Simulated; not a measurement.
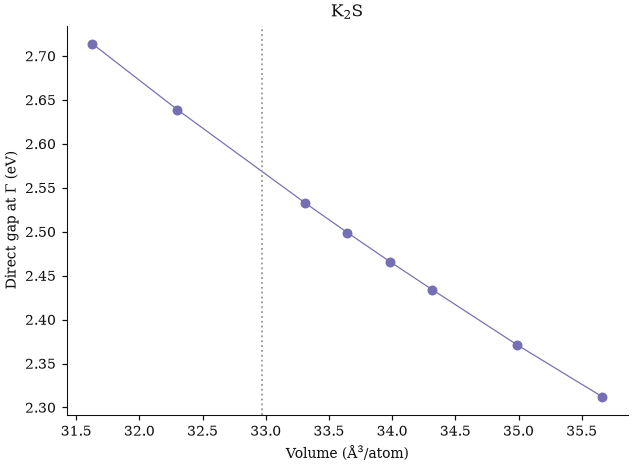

Direct gap at Γ. One run is left out (dotted line).

System: antifluorite-type K$_{2}$S, space group Fm-3m, 3 atoms in the primitive cell. The cell is scaled uniformly. PBEsol, all-electron LAPW, no spin polarisation, no spin-orbit coupling, 7×7×7 k mesh, Fermi-Dirac smearing of 0.01 eV.

```csv
volume,Γ (eV),pressure (GPa)
31.63 Å³/atom,2.71,0.9
32.30 Å³/atom,2.64,0.4
33.31 Å³/atom,2.53,−0.2
33.65 Å³/atom,2.50,−0.4
33.98 Å³/atom,2.47,−0.6
34.32 Å³/atom,2.43,−0.8
34.99 Å³/atom,2.37,−1.1
35.66 Å³/atom,2.31,−1.3
```

**Estimate the values at 32.97 Å³/atom.**

A fit through the other points against the logarithm of the volume gives 2.57 eV at Γ (a straight line). The run itself gives 2.57 eV, within 0.01 eV of the estimate.

**What is the deformation potential dE/d ln V?**

A straight line against ln V has a slope of −3.3 eV at Γ.

The smallest gap over all k points computed is 2.45, 2.40, 2.35, 2.32, 2.30, 2.27, 2.25, 2.20 and 2.16 eV in turn; it lies up to 0.26 eV under the lowest value plotted. LDA, GGA and most meta-GGA functionals understate gaps. A mesh with an odd division misses points of the zone boundary, where a smaller gap can lie.

Cost: 9 timed runs behind this (inputs of 3 atoms) took 7.1 to 21 s of wall time each (median 8.9 s), on one thread of Arm Neoverse V1 or Intel Xeon Platinum 8488C (Sapphire Rapids). Launch command: `dft run input.yaml --threads 1 --pin off --max-ram 4096MiB --backend cpu --events-out ev --progress --plain --runs-dir out`. The hosts were shared with other jobs. The program was a development build.
